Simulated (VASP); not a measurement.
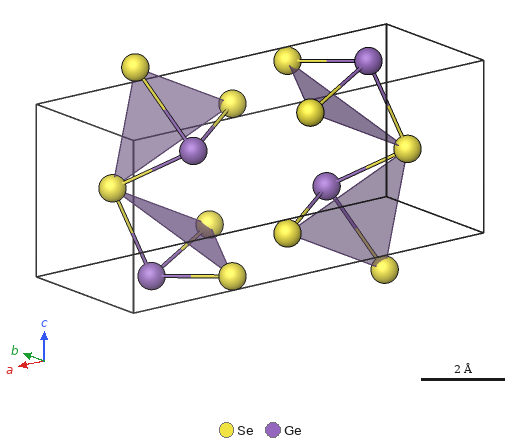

The structure (polyhedral view of the cell of the calculation, seen at an oblique angle; polyhedra are completed across the faces of the cell).

## Run report: GeSe, band-structure run (part 1 of 2)

- system: GeSe (8 atoms in the cell)
- method: Kohn-Sham DFT of a periodic cell, PBE, VASP PAW PBE potentials, hard (VASP 6.6.1)

The structure derives from an entry of the Crystallography Open Database. The run did not end well.

**INCAR**
```
ALGO = Normal ; EDIFF = 1E-7
ENCUT = 900 ; GGA = PE
ISIF = 2 ; ISMEAR = -1
LASPH = T ; LCHARG = F
LREAL = F ; LWAVE = F
NBANDS = 50 ; NELM = 80
PREC = Accurate ; SIGMA = 0.05
```

**KPOINTS**
```
k-points
0
Gamma
  3 7 6
```

**KPOINTS_OPT**
```
path GXSYGZURTZ,YT,UX,SR
20
line-mode
reciprocal
 0.0000000000  0.0000000000  0.0000000000  G
 0.0000000000  0.5000000000  0.0000000000  X

 0.0000000000  0.5000000000  0.0000000000  X
 0.0000000000  0.5000000000  0.5000000000  S

 0.0000000000  0.5000000000  0.5000000000  S
 0.0000000000  0.0000000000  0.5000000000  Y

 0.0000000000  0.0000000000  0.5000000000  Y
 0.0000000000  0.0000000000  0.0000000000  G

 0.0000000000  0.0000000000  0.0000000000  G
 0.5000000000  0.0000000000  0.0000000000  Z

 0.5000000000  0.0000000000  0.0000000000  Z
 0.5000000000  0.5000000000  0.0000000000  U

 0.5000000000  0.5000000000  0.0000000000  U
 0.5000000000  0.5000000000  0.5000000000  R

 0.5000000000  0.5000000000  0.5000000000  R
 0.5000000000  0.0000000000  0.5000000000  T

 0.5000000000  0.0000000000  0.5000000000  T
 0.5000000000  0.0000000000  0.0000000000  Z

 0.0000000000  0.0000000000  0.5000000000  Y
 0.5000000000  0.0000000000  0.5000000000  T

 0.5000000000  0.5000000000  0.0000000000  U
 0.0000000000  0.5000000000  0.0000000000  X

 0.0000000000  0.5000000000  0.5000000000  S
 0.5000000000  0.5000000000  0.5000000000  R
```

**POSCAR**
```
GeSe
1.0
   10.7900000000      0.0000000000      0.0000000000
    0.0000000000      3.8200000000      0.0000000000
    0.0000000000      0.0000000000      4.3800000000
Se Ge
4 4
Direct
    0.1480000000      0.2500000000      0.5030000000
    0.6480000000      0.2500000000      0.9970000000
    0.3520000000      0.7500000000      0.0030000000
    0.8520000000      0.7500000000      0.4970000000
    0.8790000000      0.2500000000      0.1060000000
    0.3790000000      0.2500000000      0.3940000000
    0.6210000000      0.7500000000      0.6060000000
    0.1210000000      0.7500000000      0.8940000000
```

Run on 1 thread of Intel Xeon (Sapphire Rapids), 64 GiB of memory available, shared host.

Launch command:
```bash
cat potpaw_PBE.64/Se/POTCAR potpaw_PBE.64/Ge_h/POTCAR > POTCAR
mpirun -np 1 vasp_std > vasp.out
```

**OSZICAR**
```
N       E                     dE             d eps       ncg     rms          rms(c)
DAV:   1     0.104424971727E+04    0.10442E+04   -0.54572E+04  3452   0.305E+03
DAV:   2     0.145154407213E+03   -0.89910E+03   -0.86892E+03  3200   0.819E+02
DAV:   3    -0.220122428015E+02   -0.16717E+03   -0.15898E+03  3808   0.260E+02
DAV:   4    -0.336898197158E+02   -0.11678E+02   -0.11460E+02  3778   0.701E+01
DAV:   5    -0.340251745373E+02   -0.33535E+00   -0.33397E+00  3696   0.124E+01    0.660E+00
DAV:   6    -0.337171492750E+02    0.30803E+00   -0.54576E-01  4368   0.397E+00    0.411E+00
DAV:   7    -0.337072418472E+02    0.99074E-02   -0.26415E-01  3982   0.202E+00    0.109E+00
DAV:   8    -0.337049248111E+02    0.23170E-02   -0.22927E-02  4096   0.111E+00    0.209E-01
DAV:   9    -0.337051596850E+02   -0.23487E-03   -0.39158E-03  3804   0.511E-01    0.647E-02
DAV:  10    -0.337052044498E+02   -0.44765E-04   -0.25861E-04  3836   0.108E-01    0.301E-02
DAV:  11    -0.337052379998E+02   -0.33550E-04   -0.54453E-05  3688   0.522E-02    0.114E-02
DAV:  12    -0.337052341108E+02    0.38891E-05   -0.10017E-05  4160   0.262E-02    0.321E-03
DAV:  13    -0.337052343859E+02   -0.27510E-06   -0.18590E-06  3200   0.631E-03    0.140E-03
DAV:  14    -0.337052345168E+02   -0.13097E-06   -0.17528E-07  2602   0.218E-03    0.477E-04
DAV:  15    -0.337052344718E+02    0.45035E-07   -0.29037E-08  1854   0.132E-03
   1 F= -.33705234E+02 E0= -.33705214E+02  d E =-.401443E-04
       N       E                     dE             ncg
DAV:   1     0.803398796536E+04   -0.58441E+05     3502
DAV:   2    -0.204337013824E+05   -0.28468E+05     3216
DAV:   3    -0.255637445144E+05   -0.51300E+04     3712
DAV:   4    -0.259214132321E+05   -0.35767E+03     3758
DAV:   5    -0.259313586514E+05   -0.99454E+01     3624
DAV:   6    -0.259317125281E+05   -0.35388E+00     3942
DAV:   7    -0.259317234659E+05   -0.10938E-01     4080
DAV:   8    -0.259317238007E+05   -0.33476E-03     4244
DAV:   9    -0.259317238054E+05   -0.47416E-05     3272
DAV:  10    -0.259317238056E+05   -0.22185E-06     2542
DAV:  11    -0.259317238056E+05   -0.25389E-07     2152
       N       E                     dE             ncg
DAV:   1     0.826503167979E+04   -0.88903E+05     3492
DAV:   2    -0.205849676717E+05   -0.28850E+05     3200
DAV:   3    -0.258309710623E+05   -0.52460E+04     3792
DAV:   4    -0.261797370432E+05   -0.34877E+03     3726
DAV:   5    -0.261893995524E+05   -0.96625E+01     3594
DAV:   6    -0.261897486509E+05   -0.34910E+00     3904
DAV:   7    -0.261897624379E+05   -0.13787E-01     4192
DAV:   8    -0.261897628008E+05   -0.36284E-03     4080
```

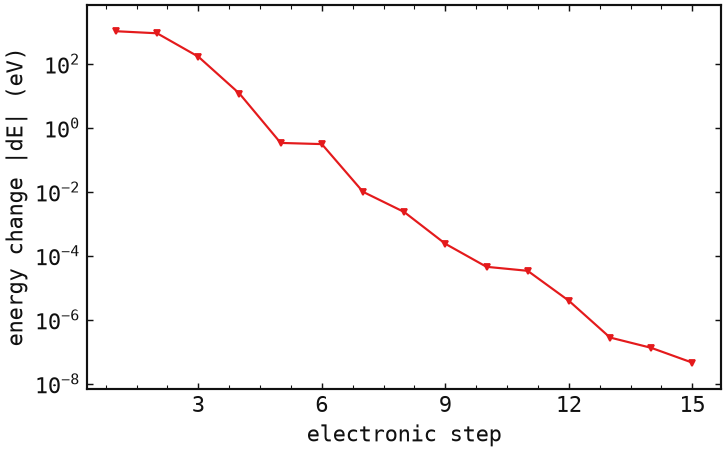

Convergence of the self-consistent field: energy change |dE| against the electronic step. It takes 15 electronic steps.

**Parts of OUTCAR**
```
EDIFF = 1E-7
   ENCUT = 900
   GGA = PE
   ISIF = 2
   ISMEAR = -1
   LASPH = T
   LREAL = F
   NELM = 80
   PREC = Accurate

 ion  position               nearest neighbor table
   1  0.148  0.250  0.503-   6 2.54   8 2.58   8 2.58
   2  0.648  0.250  0.997-   5 2.54   7 2.58   7 2.58
   3  0.352  0.750  0.003-   8 2.54   6 2.58   6 2.58
   4  0.852  0.750  0.497-   7 2.54   5 2.58   5 2.58
   5  0.879  0.250  0.106-   2 2.54   4 2.58   4 2.58
   6  0.379  0.250  0.394-   1 2.54   3 2.58   3 2.58
   7  0.621  0.750  0.606-   4 2.54   2 2.58   2 2.58
   8  0.121  0.750  0.894-   3 2.54   1 2.58   1 2.58

  LATTYP: Found a simple orthorhombic cell.
 ALAT       =     3.8200000000
 B/A-ratio  =     1.1465968586
 C/A-ratio  =     2.8246073298

  Lattice vectors:

 A1 = (   0.0000000000,   3.8200000000,   0.0000000000)
 A2 = (   0.0000000000,   0.0000000000,   4.3800000000)
 A3 = (  10.7900000000,   0.0000000000,   0.0000000000)

Analysis of symmetry for initial positions (statically):
=====================================================================
 Subroutine PRICEL returns:
 Original cell was already a primitive cell.

 Routine SETGRP: Setting up the symmetry group for a
 simple orthorhombic supercell.

 Subroutine GETGRP returns: Found  8 space group operations
 (whereof  2 operations were pure point group operations)
 out of a pool of  8 trial point group operations.

The static configuration has the point symmetry S_2 .
 The point group associated with its full space group is D_2h.

Analysis of symmetry for dynamics (positions and initial velocities):
=====================================================================
 Subroutine PRICEL returns:
 Original cell was already a primitive cell.

 Routine SETGRP: Setting up the symmetry group for a
 simple orthorhombic supercell.

 Subroutine GETGRP returns: Found  8 space group operations
 (whereof  2 operations were pure point group operations)
 out of a pool of  8 trial point group operations.

The dynamic configuration has the point symmetry S_2 .
 The point group associated with its full space group is D_2h.

 Subroutine INISYM returns: Found  8 space group operations
 (whereof  2 operations are pure point group operations),
 and found     1 'primitive' translations

----------------------------------------------------------------------------------------

                                     Primitive cell

  volume of cell :     180.5340

  direct lattice vectors                    reciprocal lattice vectors
    10.790000000  0.000000000  0.000000000     0.092678406  0.000000000  0.000000000
     0.000000000  3.820000000  0.000000000     0.000000000  0.261780105  0.000000000
     0.000000000  0.000000000  4.380000000     0.000000000  0.000000000  0.228310502

  length of vectors
    10.790000000  3.820000000  4.380000000     0.092678406  0.261780105  0.228310502

  position of ions in fractional coordinates (direct lattice)
     0.148000000  0.250000000  0.503000000
     0.648000000  0.250000000  0.997000000
     0.352000000  0.750000000  0.003000000
     0.852000000  0.750000000  0.497000000
     0.879000000  0.250000000  0.106000000
     0.379000000  0.250000000  0.394000000
     0.621000000  0.750000000  0.606000000
     0.121000000  0.750000000  0.894000000

  ion indices of the primitive-cell ions
   primitive index   ion index
                 1           1
                 2           2
                 3           3
                 4           4
                 5           5
                 6           6
                 7           7
                 8           8

----------------------------------------------------------------------------------------

 KPOINTS: k-points

Automatic generation of k-mesh.
 Grid dimensions read from file:
 generate k-points for:    3    7    6

 Generating k-lattice:

  Cartesian coordinates                     Fractional coordinates (reciprocal lattice)
     0.030892802  0.000000000  0.000000000     0.333333333  0.000000000  0.000000000
     0.000000000  0.037397158  0.000000000     0.000000000  0.142857143  0.000000000
     0.000000000  0.000000000  0.038051750     0.000000000  0.000000000  0.166666667

  Length of vectors
     0.030892802  0.037397158  0.038051750

  Shift w.r.t. Gamma in fractional coordinates (k-lattice)
     0.000000000  0.000000000  0.000000000

 Subroutine IBZKPT returns following result:
 ===========================================

 Found     32 irreducible k-points:

 Following reciprocal coordinates:
            Coordinates               Weight
  0.000000  0.000000  0.000000      1.000000
  0.333333  0.000000  0.000000      2.000000
  0.000000  0.142857  0.000000      2.000000
  0.333333  0.142857  0.000000      4.000000
  0.000000  0.285714  0.000000      2.000000
  0.333333  0.285714  0.000000      4.000000
  0.000000  0.428571  0.000000      2.000000
  0.333333  0.428571  0.000000      4.000000
  0.000000  0.000000  0.166667      2.000000
  0.333333  0.000000  0.166667      4.000000
  0.000000  0.142857  0.166667      4.000000
  0.333333  0.142857  0.166667      8.000000
  0.000000  0.285714  0.166667      4.000000
  0.333333  0.285714  0.166667      8.000000
  0.000000  0.428571  0.166667      4.000000
  0.333333  0.428571  0.166667      8.000000
  0.000000  0.000000  0.333333      2.000000
  0.333333  0.000000  0.333333      4.000000
  0.000000  0.142857  0.333333      4.000000
  0.333333  0.142857  0.333333      8.000000
  0.000000  0.285714  0.333333      4.000000
  0.333333  0.285714  0.333333      8.000000
  0.000000  0.428571  0.333333      4.000000
  0.333333  0.428571  0.333333      8.000000
 [... further k-points ...]
   k-points           NKPTS =     32   k-points in BZ     NKDIM =     32   number of bands    NBANDS=     50
   number of dos      NEDOS =    301   number of ions     NIONS =      8
   total plane-waves  NPLWV = 207360
   dimension x,y,z NGX =   108 NGY =   40 NGZ =   48
   dimension x,y,z NGXF=   216 NGYF=   80 NGZF=   96
   ions per type =               4   4
   NGX,Y,Z   is equivalent  to a cutoff of  16.64, 17.41, 18.22 a.u.
   NGXF,Y,Z  is equivalent  to a cutoff of  33.28, 34.82, 36.44 a.u.
 SYSTEM =  unknown system
   PREC   = accura    normal or accurate (medium, high low for compatibility)
   ISTART =      0    job   : 0-new  1-cont  2-samecut
   ICHARG =      2    charge: 1-file 2-atom 10-const
   ISPIN  =      1    spin polarized calculation?
   LNONCOLLINEAR =      F non collinear calculations
   LSORBIT =      F    spin-orbit coupling
   LASPH  =      T    aspherical Exc in radial PAW
   ENCUT  =  900.0 eV  66.15 Ry    8.13 a.u.  26.39  9.34 10.71*2*pi/ulx,y,z
   NELM   =     80;   NELMIN=  2; NELMDL= -5     # of ELM steps
   EDIFF  = 0.1E-06   stopping-criterion for ELM
   LREAL  =      F    real-space projection
   EDIFFG = 0.1E-05   stopping-criterion for IOM
   NSW    =      0    number of steps for IOM
   IBRION =     -1    ionic relax: 0-MD 1-quasi-New 2-CG
   NFREE  =      0    steps in history (QN), initial steepest desc. (CG)
   ISIF   =      2    stress and relaxation
   ISYM   =      2    0-nonsym 1-usesym 2-fastsym
   POTIM  = 0.5000    time-step for ionic-motion
   TEBEG  =    0.0;   TEEND  =   0.0 temperature during run
   PSTRESS=    0.0 pullay stress
   NELECT =      80.0000    total number of electrons
   NUPDOWN=      -1.0000    fix difference up-down
   EMIN   =  10.00;   EMAX   =-10.00  energy-range for DOS
   EFERMI =   0.00;   METHOD = LEGACY
   ISMEAR =    -1;   SIGMA  =   0.05  broadening in eV -4-tet -1-fermi 0-gaus
   EFERMI_NEDOS =   21; number of points for ismear=-14 and -15
   IALGO  =     38    algorithm
   IMIX   =      4    mixing-type and parameters
     AMIX     =   0.40;   BMIX     =  1.00
     AMIX_MAG =   1.60;   BMIX_MAG =  1.00
  volume/ion in A,a.u.               =      22.57       152.29
  Fermi-wavevector in a.u.,A,eV,Ry     =   1.248107  2.358580 21.194766  1.557771
  Thomas-Fermi vector in A             =   2.382209
   LORBIT       =      0    0 simple, 1 ext, 2 COOP (PROOUT), +10 PAW based schemes
   GGA     = PE    functional components
   LHFCALC =     F    Hartree Fock is set to
   AEXX    =    0.0000 exact exchange contribution
   IVDW    =     0    specifies the selected vdW correction
   LEPSILON=     F    determine dielectric tensor
   LRPA    =     F    only Hartree local field effects (RPA)
 non-spin polarized calculation
  energy-cutoff  :      900.00
  volume of cell :      180.53
 maximum number of plane-waves:     11107
 NGX is ok and might be reduce to   108
   NGX = 53   NGY = 19   NGZ = 21

 number of electron      79.9999981 magnetization

 Free energy of the ion-electron system (eV)
  ---------------------------------------------------
  ext. energy  EPLUGINS =         0.00000000
  ---------------------------------------------------
  free energy    TOTEN  =       -33.70523447 eV

  energy without entropy =      -33.70519433  energy(sigma->0) =      -33.70521440
```
